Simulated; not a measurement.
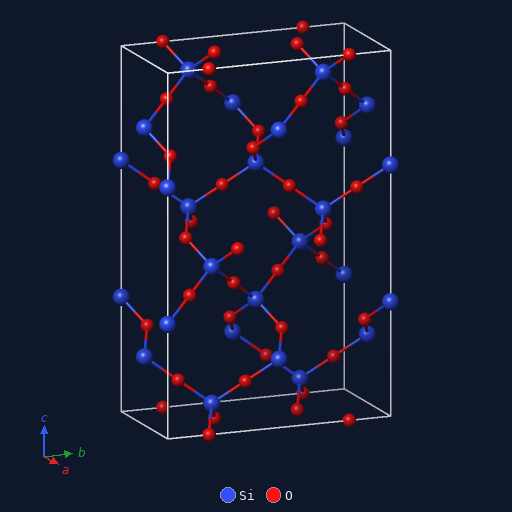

System: SiO₂, space group Fddd (No. 70). The picture shows the conventional cell.

Input of the run:
```
crystal:
  lattice:
    - [0.0, 4.6986710264, 7.3419730999]
    - [2.3471506475, 0.0, 7.3419730999]
    - [2.3471506475, 4.6986710264, 0.0]
  atoms:
    - { symbol: Si, position: [0.5630813198, 0.5630813198, 0.9369186802] }
    - { symbol: Si, position: [0.3130813198, 0.3130813198, 0.6869186802] }
    - { symbol: Si, position: [0.6869186802, 0.6869186802, 0.3130813198] }
    - { symbol: Si, position: [0.9369186802, 0.9369186802, 0.5630813198] }
    - { symbol: O, position: [0.625, 0.125, 0.625] }
    - { symbol: O, position: [0.625, 0.625, 0.125] }
    - { symbol: O, position: [0.625, 0.625, 0.625] }
    - { symbol: O, position: [0.125, 0.625, 0.625] }
    - { symbol: O, position: [0.1856413953, 0.8143586047, 0.1856413953] }
    - { symbol: O, position: [0.8143586047, 0.1856413953, 0.8143586047] }
    - { symbol: O, position: [0.4356413953, 0.0643586047, 0.4356413953] }
    - { symbol: O, position: [0.0643586047, 0.4356413953, 0.0643586047] }
basis:
  ecutwfc: 420
kpoints:
  mp_grid: { grid: [6, 6, 6] }
hamiltonian:
  xc: lda
scf:
  occupations: { method: fixed }
output:
  eigenvalues: true
phonons:
  method: dfpt
  dielectric: true
  rigid_motions: translations
```

Launched with:
```bash
dft run input.yaml --threads 4 --pin off --max-ram 12288MiB --backend cpu --events-out ev --progress --plain --runs-dir out
```

Computed with an electronic-structure code: infrared-active and silent optical phonons at the zone centre of an insulator with atoms at rest in the given cell, intensity summed over the level, zero macroscopic field, imaginary frequencies are negative; PAW. Level: LDA, no spin polarisation.

- wave cutoff: 420 eV
- k mesh: 6×6×6
- occupations: fixed
- pressure: 0 GPa

What does the calculation give for the infrared spectrum of the zone-centre phonons?

Two modes are imaginary, the softest at 48.3i cm⁻¹, so the structure is dynamically unstable. The strongest infrared line is at 1053.8 cm⁻¹, followed by 1144.0 (99 % of it), 1059.2 (80 % of it) and 1176.1 (36 % of it).

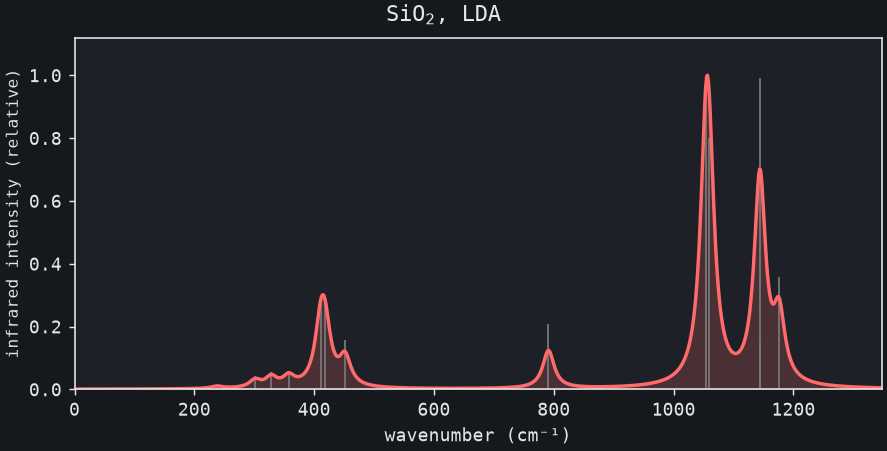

Lines are broadened by Lorentzians of 23 cm⁻¹ full width; the spectrum is scaled to its strongest line. These are zero-field (TO) frequencies; inactive modes don't show. Modes with imaginary frequency are left out of the spectrum.

Timing: the LDA phonon run behind this took 4.3 min on 4 threads of Intel Xeon 6975P-C (Granite Rapids), with a peak memory of 3.3 GiB. The host was shared, and the program was a development build.
